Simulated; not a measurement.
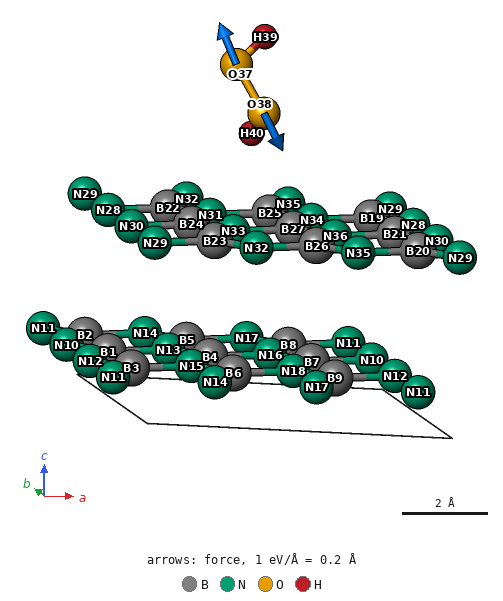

Starting geometry of a slab of composition B9HN9O (cut from the P6_3/mmc phase) with the computed forces as blue arrows. A ball-and-stick model of the cell of the calculation, outlined in the plane, without the vacuum (origin shifted), seen slightly off an axis.

Case: 1 H2O2 a cell, upright, over a hollow B-B-B site. The slab is the (0 0 1) face of BN with H2O2 on it. 18 atoms are held fixed.

Computed with DFT PBE+D3(BJ), scalar-relativistic, plane waves, PAW. Set-up: plane-wave cutoff 420 eV; k-point mesh 3 × 3 × 1; occupations gaussian; smearing width 0.05 eV; no spin polarisation; dipole correction; atoms relaxed in a fixed cell; force threshold 0.04 eV/Å; at most 100 steps.

What follows when this structure is relaxed?

Answer. It isn't relaxed: the largest force vector, on O37, is 5.40 eV/Å. The final displacements have little in common with the starting forces (cosine between the two patterns −0.08). The energy falls by 0.477 eV per cell of the calculation in 23 accepted moves (25 points after the start). Largest force component: 4.9 eV/Å at the start, 0.038 eV/Å at the end. The line search rejected the trial steps at points 5, 23 of the run, counted from 0. The forces were under the threshold at step 6 (counted from 0), but the run went on from there. H39 moves most: 2.47 Å at 81° to the normal (−c side). Largest moves by element: H 2.47 Å, O 1.51 Å, B 0.08 Å, N 0.07 Å. The cell stays as it was. Among the contacts that change: O37–O38 1.317 → 1.462 Å, O37–H39 0.991 → 0.977 Å. Among the angles between lasting bonds that change: O38–O37–H39 104.8° → 100.1°. Cost: 11 min on 4 threads of Arm Neoverse V2 (shared host), peak memory 2.9 GiB.

Limits of the set-up: the periodic images lie only 7.5 Å apart, so the values are limited by the cell's size.
